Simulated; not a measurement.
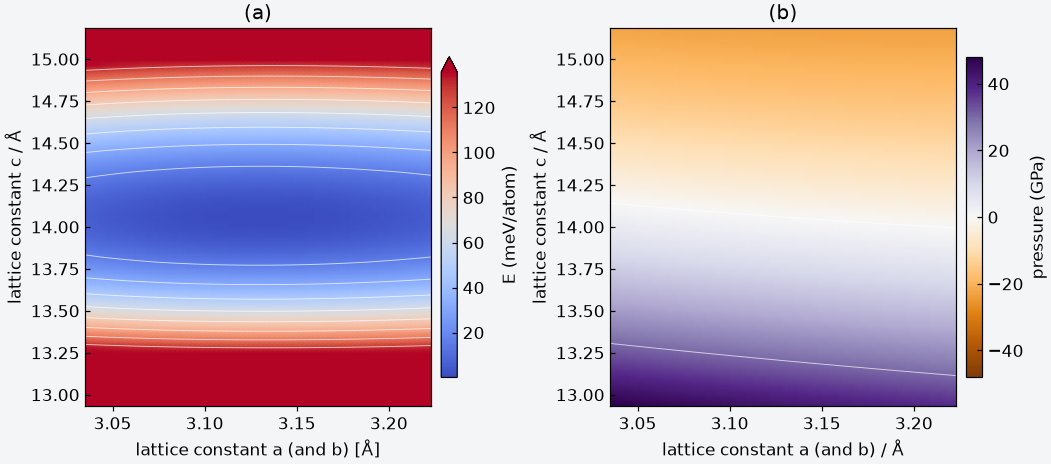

LiCNO (R3m, No. 160; 4 atoms in the cell). The energy is mapped over the lattice constants a and c of the conventional cell. The first coordinate is: lattice constant a (and b); the second: lattice constant c. Nothing is relaxed (fractional coordinates fixed). The grid has 11 × 11 points. All energies are given in meV/atom relative to the lowest grid point. All numbers below come from an electronic-structure code, DFT LDA, scalar-relativistic, plane waves, PAW. Settings: cutoff 520 eV, k-mesh 9×9×9, gaussian smearing 0.05 eV, no spin polarisation.

Panel (a) is the energy; panel (b) is the computed pressure, in GPa.

In the figure: a smooth colour map with a few white contour lines, one colour for all values above the top of the scale. Between grid points the surface is interpolated.

**How does the pressure vary over the map, and what is it at the lowest grid point?**

It runs from −23 GPa at lattice constant a (and b) = 3.204 Å, lattice constant c = 15.183 Å to 48 GPa at lattice constant a (and b) = 3.035 Å, lattice constant c = 12.934 Å. At the lowest grid point, lattice constant a (and b) = 3.129 Å, lattice constant c = 14.058 Å, it is 0 GPa.

The run behind this (4 atoms in its input) needed 5.4 min of wall time on one thread of Intel Xeon 6975P-C (Granite Rapids). The command was `dft run input.yaml --threads 1 --pin off --max-ram 2048MiB --backend cpu --events-out ev --progress --plain --runs-dir out`. The host was shared with other jobs. The program was a development build.
